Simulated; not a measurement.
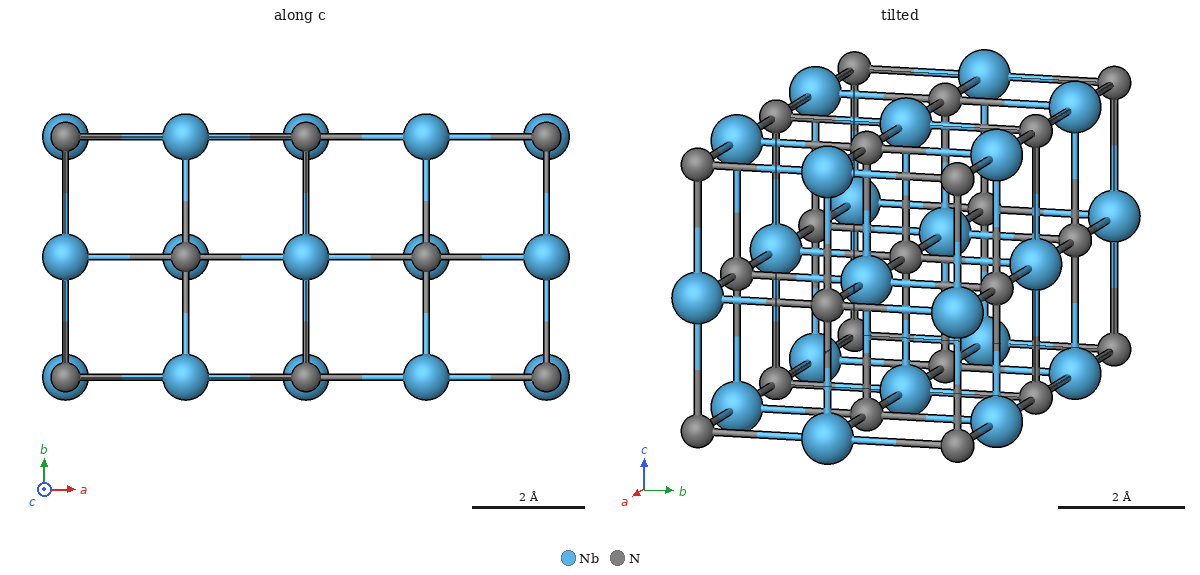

An orthographic ball-and-stick view of the structure, along the c axis and slightly off an axis. 2×1×1 cells are drawn; the solid outline is the conventional unit cell.

NbN, space group Fm-3m (No. 225), a = 4.32 Å, b = 4.32 Å, c = 4.32 Å, α = 90.00°, β = 90.00°, γ = 90.00°.

Level of theory and settings: DFT PBEsol, scalar-relativistic, plane waves, PAW, wavefunction cutoff 420 eV, k-points about 0.16 Å⁻¹ apart, Fermi-Dirac smearing of 0.15 eV, no spin polarisation.

What does the calculation say: metal or gapped?

No gap: in this calculation bands cross the Fermi level.

Give the pressure and its sign.

The computed pressure is 15.0 GPa (compressed: it would expand).

The starting point was a structure as deposited in the Crystallography Open Database. The cell was then strained or its atoms displaced on purpose. It went into a calculation with the program.

At this level of theory the cell isn't at rest (compressed, at 15 GPa), so its distances can differ from those at equilibrium, the more so the softer the solid.

The PBEsol elastic-constant run behind this (2 atoms in its input) took 58 s (wall time) on one thread of AMD EPYC 7R43 (Zen 3), with a peak memory of 0.51 GiB. Command: `dft run input.yaml --threads 1 --pin off --max-ram 3072MiB --backend cpu --events-out ev --progress --plain --runs-dir out`. The host was shared, and the program was a development build.
